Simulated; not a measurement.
System: Al$_{2}$O$_{3}$.

The calculation's input:

```
crystal:
  lattice:
    - [4.4334771845, -2.8698963189, 0.0]
    - [4.4334771845, 2.8698963189, 0.0]
    - [-2.1885524425, 0.0, 4.657856567]
  atoms:
    - { symbol: Al, position: [0.742024, 0.927251, 0.418957] }
    - { symbol: Al, position: [0.257976, 0.072749, 0.581043] }
    - { symbol: Al, position: [0.927251, 0.742024, 0.918957] }
    - { symbol: Al, position: [0.072749, 0.257976, 0.081043] }
    - { symbol: O, position: [0.392686, 0.180622, 0.354953] }
    - { symbol: O, position: [0.957358, 0.042642, 0.25] }
    - { symbol: O, position: [0.819378, 0.607314, 0.145047] }
    - { symbol: O, position: [0.607314, 0.819378, 0.645047] }
    - { symbol: O, position: [0.042642, 0.957358, 0.75] }
    - { symbol: O, position: [0.180622, 0.392686, 0.854953] }
hamiltonian:
  xc: rpbe
  pseudopotentials: { kind: paw }
kpoints:
  mp_grid: { grid: [6, 6, 6] }
scf:
  occupations: { method: fermi_dirac, width: 0.05 }
output:
  forces: true
  stress: true
  eigenvalues: true
  write_density: true
  write_potential: true
  elf: true
  volumetric_format: npy
relax:
  f_tol: 0.01
  max_steps: 40
  cell: { stress_tol: 0.05 }
```

Run with:

```sh
dft run input.yaml --threads 4 --pin off --max-ram 11264MiB --backend cpu --events-out ev --progress --plain --runs-dir out
```

Below, planes, directions and counts refer to the conventional cell (a = 8.97 Å, b = 5.78 Å, c = 5.20 Å, α = 90.00°, β = 114.50°, γ = 90.00°).

The fields are those of the run's last geometry, not of the input's.

Space group C2/c; a structure from a database of computed crystals, not necessarily the ambient phase.

Computed with Kohn-Sham DFT of a periodic cell, RPBE, built-in PAW.

Question: What can the converged valence pseudo-density and electron localisation function tell about the bonding?

Answer: Al–O (1.91 Å): ρ at the midpoint is about 0.6 e/Å³; the ELF peaks at about 0.85 in the valence shell of O, 0.7 Å from its nucleus, and is about 0.80 at the midpoint.

Question: Does the calculation make it a metal, or give it a gap?

Answer: It is gapped, with a Kohn–Sham gap of 4.6 eV on the k-point mesh (the band edges may lie off the mesh, which would make the gap smaller).

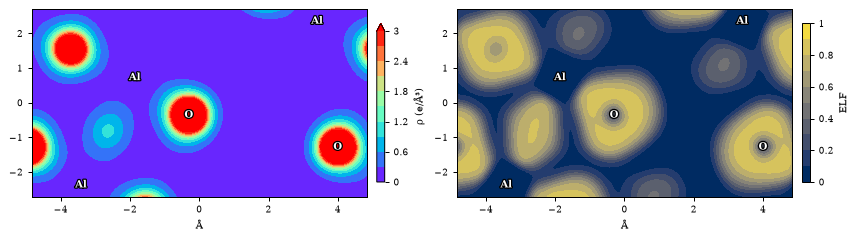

Computed valence pseudo-density and electron localisation function on the (010) plane of the conventional cell, in this order. Atoms just off the plane (O, 0.3 Å away) can leave unmarked features too.

In a PAW calculation such maps are meaningful between the atoms, not at the nuclei.

Run time: the RPBE cell relaxation behind this (10 atoms in its input) needed 42 s of wall time on 4 threads of Arm Neoverse V2, with a peak memory of 0.54 GiB. The host was shared, so the time is rough. The program was a development build.
